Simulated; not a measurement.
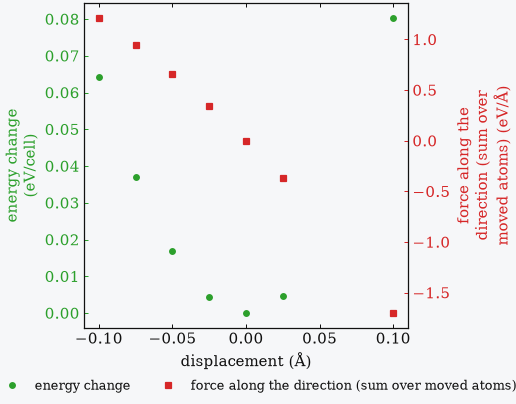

The figure shows the energy change and force along the direction (sum over moved atoms) against displacement for AlGaN₂, space group P3m1 (No. 156).

The given structure:
```xyz
4
Lattice="3.1453 0.0000 0.0000 -1.5726 2.7239 0.0000 0.0000 0.0000 5.0969" Properties=species:S:1:pos:R:3 pbc="T T T"
Al    0.0000    0.0000    5.0931
Ga    1.5726    0.9080    2.5340
N     1.5726    0.9080    0.5699
N     0.0000    0.0000    3.2017
```

Calculation: one atom of a crystal moved along a line, all else fixed, by plane-wave density functional theory with PAW datasets, free energies less that of the undisturbed cell; scalar-relativistic. Level: LDA, no spin polarisation.

wave cutoff 420 eV; k mesh 12×12×6; occupations Gaussian; smearing width 0.05 eV; k shift (0, 0, 0) (mesh steps); start as given; moved atom 3; direction (0, 1, 0) (Cartesian unit vector).

The points at displacement 0.0500 Å, 0.0750 Å and 0.0875 Å are left out of the plot. What values does the calculation give there?

```json
{"displacement (Å)": "0.0500", "energy change (eV/cell)": "0.0189", "force along the direction (sum over moved atoms) (eV/Å)": "-0.78"}
{"displacement (Å)": "0.0750", "energy change (eV/cell)": "0.0439", "force along the direction (sum over moved atoms) (eV/Å)": "-1.22"}
{"displacement (Å)": "0.0875", "energy change (eV/cell)": "0.0606", "force along the direction (sum over moved atoms) (eV/Å)": "-1.46"}
```

Caveats: reference crystal is not relaxed.

Time and hardware: 10 of the runs behind this (LDA single point; inputs of 4 atoms) took 1.8 to 7.3 s of wall time each (median 5.9 s), on 2 threads of Intel Xeon 6975P-C (Granite Rapids) or virtual AMD Turin (Zen 5). Launch command: `dft run input.yaml --threads 2 --pin off --max-ram 5120MiB --backend cpu --events-out ev --progress --plain --runs-dir out`. The hosts were shared, so the times are rough. The program was a development build.
